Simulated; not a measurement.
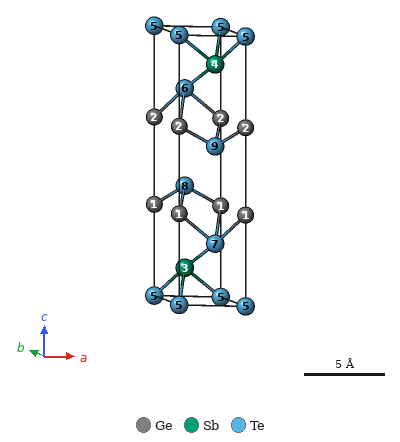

The input geometry (ball-and-stick view of the cell of the calculation, seen slightly off an axis; atoms are numbered from 1 in the order of the input). An atom can appear more than once, as a periodic image. Near neighbours in the periodic cell (some may lie outside the picture): Ge has 6 Te at 2.81 to 3.17 Å; Sb has 6 Te at 2.99 to 3.14 Å; Te has 6 Sb at 3.14 Å; Te has 3 Ge at 3.17 Å and 3 Sb at 2.99 Å; Te has 3 Ge at 2.81 Å.

**Run report: Ge₂Sb₂Te₅, band-structure calculation (part 1 of 2)**

The run: band-structure calculation of Ge₂Sb₂Te₅ (P-3m1, 9 atoms in the cell). Method and program: DFT PBEsol, scalar-relativistic, plane waves, PAW, no spin polarisation.

The structure derives from a Materials Project entry. Figures and captions count atoms from 1; the log counts them from 0 in places.

**Input**
```yaml
crystal:
  lattice:
    - [4.2017340676, 0.0, 0.0]
    - [-2.1008670338, 3.6388084425, 0.0]
    - [0.0, 0.0, 17.1060849635]
  atoms:
    - { symbol: Ge, position: [0.0, 0.0, 0.338107607] }
    - { symbol: Ge, position: [0.0, 0.0, 0.661892393] }
    - { symbol: Sb, position: [0.3333333333, 0.6666666667, 0.1166940746] }
    - { symbol: Sb, position: [0.6666666667, 0.3333333333, 0.8833059254] }
    - { symbol: Te, position: [0.0, 0.0, 0.0] }
    - { symbol: Te, position: [0.3333333333, 0.6666666667, 0.7810582625] }
    - { symbol: Te, position: [0.6666666667, 0.3333333333, 0.2189417375] }
    - { symbol: Te, position: [0.3333333333, 0.6666666667, 0.4206821737] }
    - { symbol: Te, position: [0.6666666667, 0.3333333333, 0.5793178263] }
basis:
  ecutwfc: 420
kpoints:
  mp_grid: { grid: [12, 12, 2] }
  band_path:
    path:
      - [[0.0, 0.0, 0.0], [0.5, 0.0, 0.0], [0.33333333, 0.33333333, 0.0], [0.0, 0.0, 0.0], [0.0, 0.0, 0.5], [0.5, 0.0, 0.5], [0.33333333, 0.33333333, 0.5], [0.0, 0.0, 0.5]]
      - [[0.5, 0.0, 0.5], [0.5, 0.0, 0.0]]
      - [[0.33333333, 0.33333333, 0.5], [0.33333333, 0.33333333, 0.0]]
    npoints: 14
hamiltonian:
  xc: pbesol
scf:
  occupations: { method: gaussian, width: 0.1 }
  n_extra_bands: 22
output:
  forces: true
  stress: true
  eigenvalues: true
  populations: true
  dos: { projected: true, de: 0.02, nscf_kmesh: { grid: [18, 18, 3] } }
  bader: true
  write_density: true
  write_potential: true
  elf: true
  volumetric_format: npy
```

Run on 2 threads of Intel Xeon @ 2.50GHz (Skylake/Cascade Lake), 189 GiB of memory available, shared host.

Launched with:
```bash
dft run input.yaml --threads 2 --pin off --max-ram 5120MiB --backend cpu --events-out ev --progress --plain --runs-dir out
```

**Log**
```
scf.n_extra_bands = 22 over 69 filled bands (N_el = 138.0): the run solves 91 bands
Engine: dft, x86_64-unknown-linux-gnu
Pseudopotentials: kind: paw
Pseudopotential: Ge, paw, valence charge 14, recommended cutoff 420 eV (normal), Ge.paw
Pseudopotential: Sb, paw, valence charge 15, recommended cutoff 420 eV (normal), Sb.paw
Pseudopotential: Te, paw, valence charge 16, recommended cutoff 420 eV (normal), Te.paw
Functional definition: PBEsol
  exchange = pbesol_x
  correlation = pbesol_c
Crystal: 9 atoms, lattice volume = 261.540 Å³
Basis set: ecut = 420 eV, 5019 PW (Γ), exchange–correlation on 60×60×240 points (8 copies of the dense FFT grid, shifted against one another)
Bands: 91, of which v1, the nominal top of the filled ones, is band 69 counted from 1 (68 counted from 0)
Symmetry: 12 space group operations
Space group: P-3m1 (ITA 164), of the structure as read, at distance tolerance 6.4e-5 Å
k-points: 38 of 288
Non-local potential: Ge, projectors of the file, l = 0: 2, l = 1: 2, l = 2: 3, l = 3: 1
Non-local potential: Sb, projectors of the file, l = 0: 2, l = 1: 2, l = 2: 2, l = 3: 2
Non-local potential: Te, projectors of the file, l = 0: 2, l = 1: 2, l = 2: 2, l = 3: 2
PAW form: soft (Blöchl's): semilocal exchange-correlation on the pseudo side does not see the compensation charge
PAW frozen core: Ge, regenerated for the run's functional, and the local potential with it (the file was generated under x = pbe(κ = 0.804, μ = 0.2195149727645171), c = pbe(β = 0.06672455060314922))
PAW frozen core: Sb, regenerated for the run's functional, and the local potential with it (the file was generated under x = pbe(κ = 0.804, μ = 0.2195149727645171), c = pbe(β = 0.06672455060314922))
PAW frozen core: Te, regenerated for the run's functional, and the local potential with it (the file was generated under x = pbe(κ = 0.804, μ = 0.2195149727645171), c = pbe(β = 0.06672455060314922))
PAW one-centre angular grid: Ge, 590 points (default); XC on 64 Gauss nodes
PAW one-centre angular grid: Sb, 590 points (default); XC on 64 Gauss nodes
PAW one-centre angular grid: Te, 590 points (default); XC on 64 Gauss nodes
Initial density: superposition of atomic densities (neutral atoms: chi_scale 0, normalization atom), corrected by the library's trained network
Initial wavefunctions: pseudopotential atomic-orbital guess
Functional: x = pbesol(κ = 0.804, μ = 0.12345679012345678), c = pbesol(β = 0.046)
SCF iter   1: F=—  HF=-55831.562129 eV  |F-HF|=—  |Δ(HF+E_count)|=         —  Δρ=2.86e-3  dr2=1.31e-1  ethr=1.77e-3  ⟨swp⟩=7.5  Hψ=14949  notcnv=0  defer=170
preconditioner: auto → Kerker (q_TF=auto, 2.453 Å⁻¹)  [metal: Δε(μ)=0.021 eV  Ē_g=9.893 eV  σ=0.100 eV  W_gap=0.12  n_scr=66 (ndim 8)  ℏωp=15.9 eV  f_vac=0.009  D(μ)=1.17/eV (n_scr^D=4)]
SCF iter   2: F=—  HF=-55831.547607 eV  |F-HF|=—  |Δ(HF+E_count)|=   1.45e-2  Δρ=1.71e-3  dr2=6.73e-2  ethr=9.48e-5  ⟨swp⟩=1.6  Hψ=4028  notcnv=0  defer=186
SCF iter   3: F=—  HF=-55831.542058 eV  |F-HF|=—  |Δ(HF+E_count)|=   5.55e-3  Δρ=5.44e-4  dr2=1.44e-2  ethr=4.88e-5  ⟨swp⟩=1.9  Hψ=3286  notcnv=0  defer=186
SCF iter   4: F=—  HF=-55831.541212 eV  |F-HF|=—  |Δ(HF+E_count)|=   8.46e-4  Δρ=3.53e-4  dr2=5.22e-3  ethr=1.05e-5  ⟨swp⟩=2.0  Hψ=3286  notcnv=0  defer=186
SCF iter   5: F=—  HF=-55831.540946 eV  |F-HF|=—  |Δ(HF+E_count)|=   2.66e-4  Δρ=2.00e-4  dr2=5.31e-4  ethr=3.78e-6  ⟨swp⟩=2.0  Hψ=3631  notcnv=0  defer=186
SCF iter   6: F=—  HF=-55831.540871 eV  |F-HF|=—  |Δ(HF+E_count)|=   7.52e-5  Δρ=1.10e-4  dr2=2.88e-4  ethr=3.85e-7  ⟨swp⟩=2.0  Hψ=4025  notcnv=0  defer=186
SCF iter   7: F=—  HF=-55831.540845 eV  |F-HF|=—  |Δ(HF+E_count)|=   2.59e-5  Δρ=4.61e-5  dr2=1.40e-5  ethr=2.09e-7  ⟨swp⟩=1.7  Hψ=3144  notcnv=0  defer=186
SCF iter   8: F=—  HF=-55831.540711 eV  |F-HF|=—  |Δ(HF+E_count)|=   1.34e-4  Δρ=1.48e-5  dr2=1.06e-6  ethr=1.02e-8  ⟨swp⟩=2.0  Hψ=4439  notcnv=0  defer=189
SCF iter   9: F=—  HF=-55831.540711 eV  |F-HF|=—  |Δ(HF+E_count)|=   5.31e-8  Δρ=5.12e-6  dr2=1.53e-7  ethr=7.67e-10  ⟨swp⟩=2.0  Hψ=4586  notcnv=0  defer=189
SCF iter  10: F=-55831.540711 eV  HF=-55831.540711 eV  |F-HF|=1.06e-8  |Δ(HF+E_count)|=   6.13e-9  Δρ=1.93e-6  dr2=2.06e-8  ethr=7.25e-11  ⟨swp⟩=19.0  Hψ=27820  notcnv=0
SCF 1 converged in 10 iterations: F = -55831.540711 eV  dr2 = 2.06e-8
  greatest PAW one-centre occupation: 0.998 electrons in one spin orbital (limit 2), on the Ge atom at site 1 (counted from 0), in its partial waves of l = 2
```

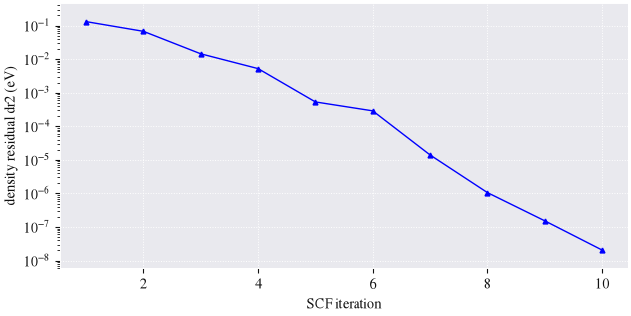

Convergence of the self-consistent field: density residual dr2 against the SCF iteration. The residual falls at every step.

```
NSCF: frozen V_eff on 129 k-points
NSCF: frozen V_eff on 101 k-points
SCF converged after 10 iterations
Free energy (F): -55831.540711 eV
Harris-Foulkes:  -55831.540711 eV  (|F-HF|=1.06e-8)
Internal energy: -55831.534265 eV  (E = F + TS)
E sigma→0 (E₀):  -55831.537488 eV
Entropy (-TS):   -0.006446 eV (-0.716 meV/atom)
Fermi energy:    9.843604 eV
--- Per-component energies (eV) ---
  E_band       = -1875.041804
  E_kinetic    = 1538.682582
  E_local      = -13921.637483  (includes V_loc(G=0)·N_el)
  E_nonlocal   = 19.608612
  E_hartree    = 7413.740713
  E_xc         = -1042.531944
  E_vxc        = -844.045923  (∫ρ·V_xc dr)
  E_paw        = -35869.784010  (= ΣΔE_a)
  E_vpaw       = -3495.132267  (= ΣTr[D̂ρ^β])
  E_aug_tail   = -0.000371  (compensation charges beyond the density's cutoff)
  E_ewald      = -13973.986028
  E_core_change = 4.373662  (= ΣΔE_core)
  E_smearing   = -0.006446  (= −TS)
  E_closure    = 0.000000  (closes the sum)
  Σ components = -55831.540711   (vs F -55831.540711, Δ=0.00e0)
--- Forces (eV/Å), atoms counted from 1 ---
  atom   1  Ge    -0.00000000     0.00000000     0.00073733
  atom   2  Ge     0.00000000    -0.00000000    -0.00073733
  atom   3  Sb    -0.00000000     0.00000000    -0.00039361
  atom   4  Sb    -0.00000000    -0.00000000     0.00039361
  atom   5  Te     0.00000000     0.00000000     0.00000000
  atom   6  Te    -0.00000000     0.00000000     0.00023595
  atom   7  Te    -0.00000000    -0.00000000    -0.00023595
  atom   8  Te     0.00000000    -0.00000000    -0.00073255
  atom   9  Te     0.00000000     0.00000000     0.00073255
  max |Σ_I F_I| component: 1.16e-17 eV/Å
--- Stress (GPa, compression-positive) ---
       -0.005219       0.000000       0.000000
        0.000000      -0.005219       0.000000
        0.000000       0.000000       0.010151
  P = ⅓ Tr σ = -0.0001 GPa (-0.001 kbar)
--- Band table (eV; the first three rows and the last of 38) ---
  k-point 0: bands = ["-27.5767", "-27.5767", "-27.5767", "-27.5767", "-27.5753", "-27.5753", "-27.5724", "-27.5724", "-27.5724", "-27.5724", "-27.3733", "-27.3630", "-27.3630", "-27.3261", "-27.3261", "-27.1649", "-27.1649", "-27.1639", "-27.1639", "-27.1461", "-27.1461", "-27.1412", "-27.1412", "-27.1377", "-27.1365", "-19.9434", "-19.9434", "-19.9425", "-19.9425", "-19.9407", "-19.9403", "-19.9382", "-19.9382", "-19.9379", "-19.9379", "-15.0343", "-15.0343", "-15.0343", "-15.0343", "-15.0222", "-15.0222", "-15.0222", "-15.0222", "-15.0185", "-15.0185", "-3.9340", "-3.5482", "-3.1139", "-2.3291", "-2.2428", "0.3902", "1.4843", "3.2769", "3.5316", "6.9636", "7.4979", "7.4979", "7.6227", "7.6381", "7.6381", "8.0389", "8.0389", "8.1377", "8.1377", "8.3783", "8.3783", "8.5265", "8.8213", "9.7398", "9.8500", "9.8500", "10.3753", "10.8092", "10.8092", "10.9234", "11.5754", "11.5754", "11.7136", "12.0549", "12.2673", "12.2673", "13.6732", "14.8515", "14.8515", "14.8907", "15.4620", "15.4620", "15.5772", "15.6429", "16.6666", "16.6666"]
  k-point 1: bands = ["-27.5767", "-27.5767", "-27.5767", "-27.5767", "-27.5753", "-27.5753", "-27.5724", "-27.5724", "-27.5724", "-27.5724", "-27.3733", "-27.3630", "-27.3630", "-27.3261", "-27.3261", "-27.1649", "-27.1649", "-27.1639", "-27.1639", "-27.1461", "-27.1461", "-27.1412", "-27.1412", "-27.1377", "-27.1365", "-19.9434", "-19.9434", "-19.9425", "-19.9425", "-19.9407", "-19.9403", "-19.9382", "-19.9382", "-19.9379", "-19.9379", "-15.0343", "-15.0343", "-15.0343", "-15.0343", "-15.0222", "-15.0222", "-15.0222", "-15.0222", "-15.0185", "-15.0185", "-3.9199", "-3.6123", "-2.8648", "-2.7544", "-1.9880", "0.2574", "1.7852", "2.7218", "3.9450", "6.7315", "7.4982", "7.4982", "7.6379", "7.6379", "8.0055", "8.0055", "8.0716", "8.1743", "8.2342", "8.2342", "8.3066", "8.3066", "8.9098", "9.7233", "9.9041", "9.9041", "10.3977", "10.6681", "10.6681", "10.9179", "11.6605", "11.8883", "11.8883", "12.0359", "12.0359", "12.1105", "13.7000", "14.7148", "14.8170", "14.8170", "15.3588", "15.6538", "15.6538", "16.1387", "16.1387", "16.3291"]
```
